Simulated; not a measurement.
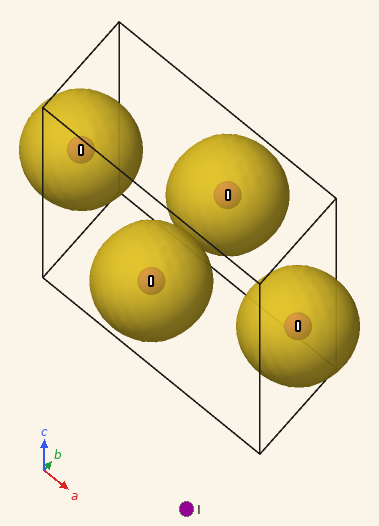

The picture shows: I. Isosurface of the valence pseudo-density at 0.6 e/Å³ (yellow), seen slightly off an axis.

Space group C2/m; a structure from a database of computed crystals, not necessarily the ambient phase; computed without spin polarisation.

These are results of DFT PBE+D3(BJ), scalar-relativistic, plane waves, PAW, not measurements.

What does this surface tell about the bonding?

Answer. At this value the density breaks into separate islands; it holds about 75 % of the electrons treated as valence. It bridges none of the near contacts. It is pinched off along the shortest I–I (2.94 Å) contacts. On the grid the lowest density along these lines, outside the cores, is 0.31 e/Å³ (I–I, 2.94 Å).

Metal or insulator at this level of theory?

Answer. It has no gap at the Fermi level at this level of theory.

A run of the PBE+D3(BJ) cell relaxation behind this took 3.9 min (wall time) on one thread of Arm Neoverse N1, with a peak memory of 0.66 GiB. The host was shared, and the program was a development build.
